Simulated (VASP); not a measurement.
# A series of single points on ZnS

System: ZnS (F-43m, 2 atoms in the cell).
Method: Kohn-Sham DFT of a periodic cell, PBEsol, VASP PAW PBE potentials, recommended, no spin polarisation (VASP 6.6.1).

The 7 runs differ only in the geometry, by an even scaling of the cell at fixed fractional positions. The structure derives from an entry of the Crystallography Open Database.

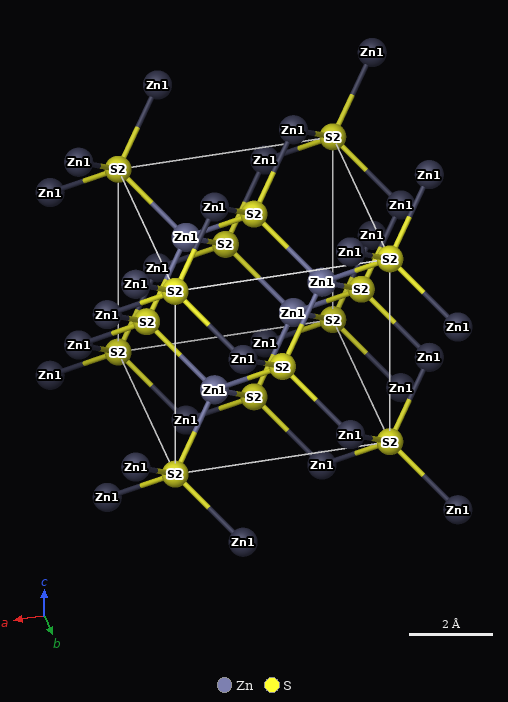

Figure 1. The structure of run 4 (ball-and-stick view of the cell 4 times as large as that of the calculation, set on its symmetry axes, seen at an oblique angle; neighbours outside the cell are drawn fainter; atoms are numbered from 1 in the order of the input).

**INCAR of run 4**
```
SYSTEM = ZnS
PREC     = Accurate       ! precision mode
ENCUT    = 520            ! plane-wave cutoff, eV
EDIFF    = 1E-7           ! SCF threshold, eV
ISMEAR   = -1             ! smearing method
SIGMA    = 0.05           ! smearing width, eV
LREAL    = .False.        ! projectors in reciprocal space
LASPH    = .True.         ! aspherical terms in the spheres
NELM     = 80             ! most SCF steps
ALGO     = Normal         ! electronic algorithm
ISIF     = 2              ! what is computed and relaxed
LWAVE    = .False.        ! write WAVECAR
LCHARG   = .False.        ! write CHGCAR
GGA      = PS             ! functional
NBANDS   = 16             ! bands
```

**KPOINTS of run 4**
```
Automatic mesh
0
Gamma
  9 9 9
  0 0 0
```

**POSCAR of run 4**
```
ZnS
1.0
    0.0000000000      2.7020000000      2.7020000000
    2.7020000000      0.0000000000      2.7020000000
    2.7020000000      2.7020000000      0.0000000000
Zn S
1 1
Direct
    0.7500000000      0.7500000000      0.7500000000
    0.0000000000      0.0000000000      0.0000000000
```

Command:
```bash
cat potpaw_PBE.64/Zn/POTCAR potpaw_PBE.64/S/POTCAR > POTCAR
mpirun -np 1 vasp_std > vasp.out
```

Run 2 differs from it as follows:
```diff
-    0.0000000000      2.7020000000      2.7020000000
-    2.7020000000      0.0000000000      2.7020000000
-    2.7020000000      2.7020000000      0.0000000000
+    0.0000000000      2.6654820099      2.6654820099
+    2.6654820099      0.0000000000      2.6654820099
+    2.6654820099      2.6654820099      0.0000000000
```

**Results, with one run withheld**

| run | volume per atom (Å³) | free energy per atom, from the lowest run given (meV) | pressure (GPa) | gap on the mesh (eV) |
| --- | --- | --- | --- | --- |
| 1 | 18.543 | 7.12 | 3.26 | 2.25 |
| 2 | 18.938 | ? | ? | ? |
| 3 | 19.332 | 0.00 | −0.29 | 2.07 |
| 4 | 19.727 | 2.53 | −1.77 | 1.98 |
| 5 | 20.121 | 8.52 | −3.11 | 1.89 |
| 6 | 20.516 | 17.65 | −4.31 | 1.81 |
| 7 | 20.910 | 29.56 | −5.38 | 1.73 |

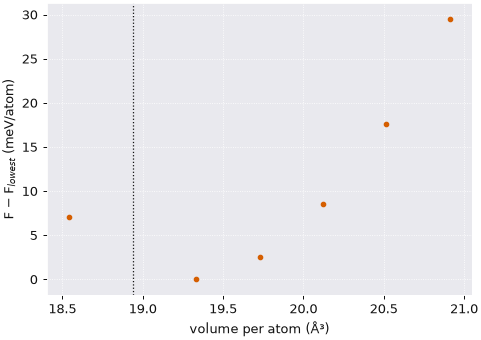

Figure 2. Free energy per atom of the runs given; the dotted line marks run 2.

Fit the runs given and predict run 2.

A cubic polynomial in V^(−2/3) (the Birch–Murnaghan form), fitted to the 6 runs given, misses them by at most 0.01 meV per atom. With x = V^(−2/3) − 0.13648 Å⁻², it reads F = 3.8159 − 2901.6 x + 5.4255e+05 x² + 8.3478e+05 x³ (meV per atom). At run 2 it gives 1.38 meV per atom, and the run itself gives 1.37. The slope of the fit gives a pressure −dF/dV of 1.41 GPa there, and the run prints 1.38 GPa. The fit has its minimum at 19.268 Å³ per atom, where V d²F/dV² gives 78.6 GPa: the bulk modulus at this level, since symmetry fixes the shape and the positions. The gap on the mesh goes, without turning, from 2.25 eV in run 1 to 1.73 eV in run 7; run 2 has 2.16 eV. These are gaps of this functional on this mesh, which can miss the band edges; they aren't the measured gap.

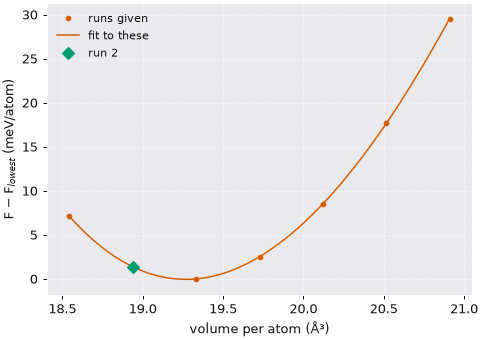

Figure 3. The fit and the withheld run.

**OSZICAR and lines of OUTCAR (run 2)**
```
N       E                     dE             d eps       ncg     rms          rms(c)
DAV:   1     0.822953465943E+02    0.82295E+02   -0.85837E+03  1120   0.136E+03
DAV:   2    -0.264344305252E+01   -0.84939E+02   -0.77671E+02  1264   0.256E+02
DAV:   3    -0.794441408743E+01   -0.53010E+01   -0.52741E+01  1416   0.603E+01
DAV:   4    -0.799616979361E+01   -0.51756E-01   -0.51739E-01  1336   0.626E+00
DAV:   5    -0.799670274268E+01   -0.53295E-03   -0.53294E-03  1416   0.614E-01    0.720E+00
DAV:   6    -0.761066541630E+01    0.38604E+00   -0.79689E-01  1608   0.332E+01    0.564E+00
DAV:   7    -0.758961654149E+01    0.21049E-01   -0.24556E-01  1384   0.503E+00    0.270E+00
DAV:   8    -0.758620643981E+01    0.34101E-02   -0.55468E-03  1560   0.104E+00    0.628E-01
DAV:   9    -0.758599835913E+01    0.20808E-03   -0.10182E-03  1424   0.270E-01    0.891E-02
DAV:  10    -0.758607718611E+01   -0.78827E-04   -0.15878E-04  1408   0.943E-02    0.262E-02
DAV:  11    -0.758607065961E+01    0.65265E-05   -0.27135E-05  1520   0.503E-02    0.422E-03
DAV:  12    -0.758607101883E+01   -0.35922E-06   -0.33025E-06  1424   0.121E-02    0.289E-03
DAV:  13    -0.758607098652E+01    0.32308E-07   -0.87142E-08  1184   0.259E-03
   1 F= -.75860710E+01 E0= -.75860710E+01  d E =-.269294E-10
[... from OUTCAR:]
  free energy    TOTEN  =        -7.58607099 eV
  energy without entropy =       -7.58607099  energy(sigma->0) =       -7.58607099
 E-fermi :   3.4076     XC(G=0): -10.0426     alpha+bet : -8.3927
  free  energy   TOTEN  =        -7.5860709865 eV
  energy  without entropy=       -7.5860709865  energy(sigma->0) =       -7.58607099
```

Wall time of the runs with 2 atoms in the input: PBEsol single point, 13 s; PBEsol equation of state (6 runs), 14 to 23 s each. They ran on one MPI rank of Intel Xeon Platinum 8375C (Ice Lake). This isn't a like-for-like benchmark. The hosts were shared with other jobs, which can slow a run.
